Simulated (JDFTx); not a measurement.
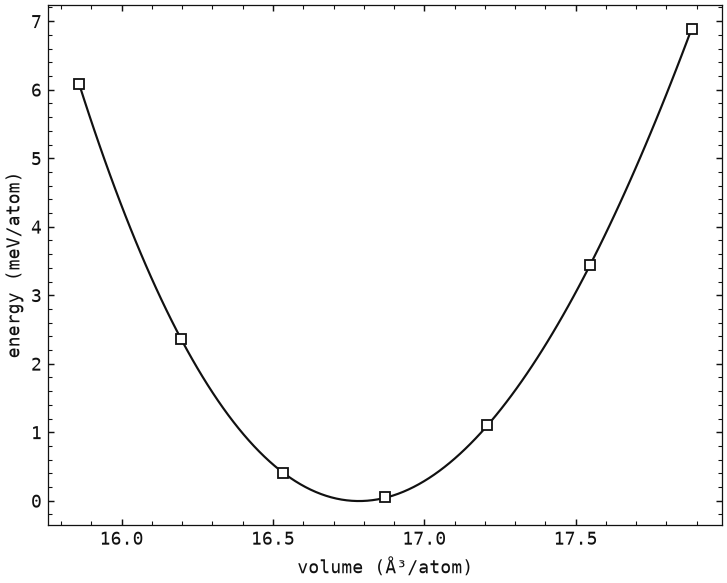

The figure shows the energy against volume for LiCl, space group Fm-3m (No. 225).

Cell as given: a = 3.627 Å, b = 3.627 Å, c = 3.627 Å, α = 60.00°, β = 60.00°, γ = 60.00°; 2 atoms.

How it was computed, with JDFTx 1.7.0 (patched build): plane-wave DFT, no spin polarisation; energies at scaled volumes of the given cell, shape and fractions fixed, counted from the fit's minimum, third-order Birch-Murnaghan fit. Level: r2SCAN.

| setting | value |
| --- | --- |
| k mesh | 9×9×9 |
| occupations | Fermi–Dirac |
| smearing width | 0.05 eV |
| potentials | SG15 PBE 1.2 |
| wave cutoff | 1088 eV |
| density cutoff | 8708 eV |

Give the values behind the plot as a table.

```csv
volume (Å³/atom),energy (meV/atom)
15.86,6.08
16.20,2.36
16.53,0.41
16.87,0.05
17.21,1.10
17.55,3.44
17.88,6.89
```

Note: metagga forces on grid.
